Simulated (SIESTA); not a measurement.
System: HfB₂ (space group P6/mmm).

How it was computed, with SIESTA 5.4.2: DFT in numerical atomic orbitals with pseudopotentials, no spin polarisation; energies at scaled volumes of the given cell, shape and fractions fixed, counted from the fit's minimum, third-order Birch-Murnaghan fit. All runs: no spin polarisation.

| setting | value |
| --- | --- |
| k mesh | 10×10×8 |
| occupations | Fermi–Dirac |
| smearing width | 0.05 eV |
| potentials | PseudoDojo 0.4 standard, converted to PSML, two zetas on semicore shells |

What does the calculation give for the pressure against volume, with one curve for each functional? The cases: PBEsol; PBE.

The fitted equilibrium volumes, smallest first, are PBEsol 9.795, PBE 10.006 Å³/atom. The fitted bulk moduli, smallest first, are PBE 251.5, PBEsol 263.8 GPa. For PBEsol, the pressure falls from 14.77 GPa at volume 9.31 Å³/atom to −15.97 GPa at 10.50 Å³/atom, and changes sign near 9.80 Å³/atom. For PBE, the pressure falls from 20.81 GPa at volume 9.31 Å³/atom to −10.96 GPa at 10.50 Å³/atom, and changes sign near 10.01 Å³/atom.

PBEsol:
```json
{"volume (Å³/atom)": "9.31", "pressure (GPa)": "14.77"}
{"volume (Å³/atom)": "9.51", "pressure (GPa)": "8.25"}
{"volume (Å³/atom)": "9.71", "pressure (GPa)": "2.48"}
{"volume (Å³/atom)": "9.90", "pressure (GPa)": "-2.88"}
{"volume (Å³/atom)": "10.10", "pressure (GPa)": "-7.72"}
{"volume (Å³/atom)": "10.30", "pressure (GPa)": "-12.03"}
{"volume (Å³/atom)": "10.50", "pressure (GPa)": "-15.97"}
```

PBE:
```json
{"volume (Å³/atom)": "9.31", "pressure (GPa)": "20.81"}
{"volume (Å³/atom)": "9.51", "pressure (GPa)": "14.17"}
{"volume (Å³/atom)": "9.71", "pressure (GPa)": "8.19"}
{"volume (Å³/atom)": "9.90", "pressure (GPa)": "2.61"}
{"volume (Å³/atom)": "10.10", "pressure (GPa)": "-2.43"}
{"volume (Å³/atom)": "10.30", "pressure (GPa)": "-6.85"}
{"volume (Å³/atom)": "10.50", "pressure (GPa)": "-10.96"}
```

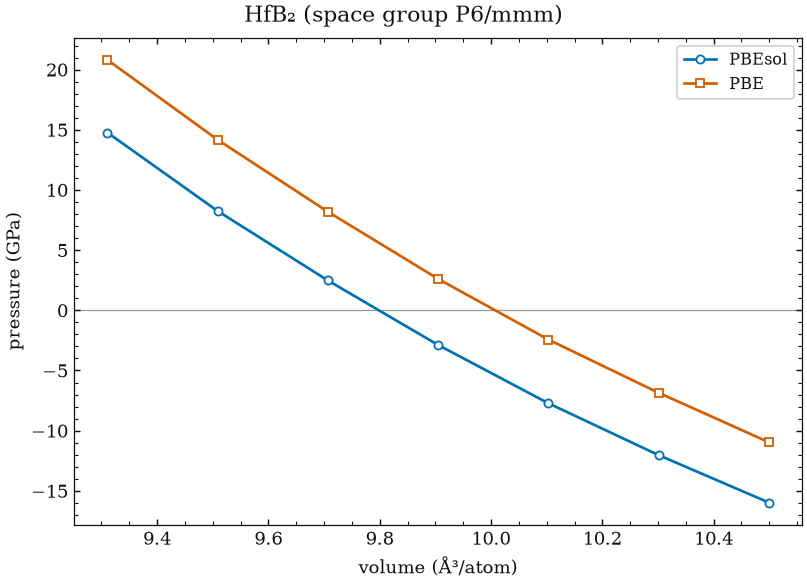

Keep in mind: mulliken charges of long orbitals; short basis over semicore shells; shape and atomic fractions are frozen while scaling, which makes layered, chain and framework solids too stiff.

Wall-clock times with 3 atoms in the input: PBEsol single point (7 runs), 1.8 to 2.2 min each; PBE single point (7 runs), 2.4 to 2.9 min each; PBEsol equation of state, 14 min; PBE equation of state, 18 min. They ran on one thread of Arm Neoverse V2 or Intel Xeon 6975P-C (Granite Rapids). Each time covers all that its run computed. The hosts were shared, so the times are rough.
